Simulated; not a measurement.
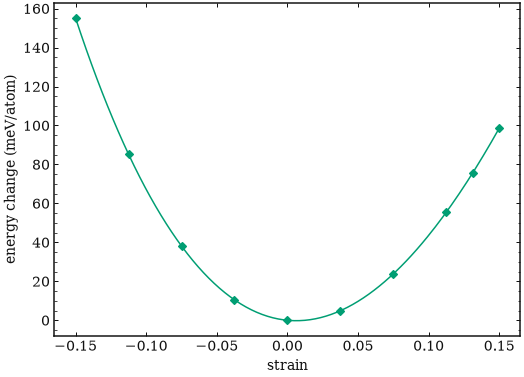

The figure shows the energy change against strain.

How it was computed, with an electronic-structure code: homogeneous strain of a crystal along one Voigt pattern with engineering shear, fractional coordinates fixed, by plane-wave density functional theory with PAW datasets, free energies less that of the undisturbed cell, pressure positive in compression; scalar-relativistic. Level: PBEsol, no spin polarisation.

**For which of these solids was it computed?**
A. Hf, Fm-3m (No. 225), 21.9 Å³/atom, strain pattern [0, 1, 0, 0, 0, 0]
B. Sc, Fm-3m (No. 225), 23.4 Å³/atom, strain pattern [1, 0, 0, 0, 0, 0]
C. Li, Im-3m (No. 229), 21.4 Å³/atom, strain pattern [0, 0, 0, 1, 0, 0]

B, Sc: energy change from 0 meV/atom to 155 meV/atom. The others give: Hf, energy change from 0 meV/atom to 209 meV/atom; Li, energy change from 0.00 meV/atom to 7.34 meV/atom.

For Hf, limits of the calculation: reference crystal is not relaxed.

For Li, limits of the calculation: reference crystal is not relaxed.

For Sc, limits of the calculation: reference crystal is not relaxed.

Cost: 29 of the runs behind this (PBEsol single point) took 1.9 to 13 s of wall time each (median 7 s), on one thread of Arm Neoverse V1 or Arm Neoverse V2. Launch command: `dft run input.yaml --threads 1 --pin off --max-ram 2560MiB --backend cpu --events-out ev --progress --plain --runs-dir out`. The hosts were shared with other jobs. The program was a development build.
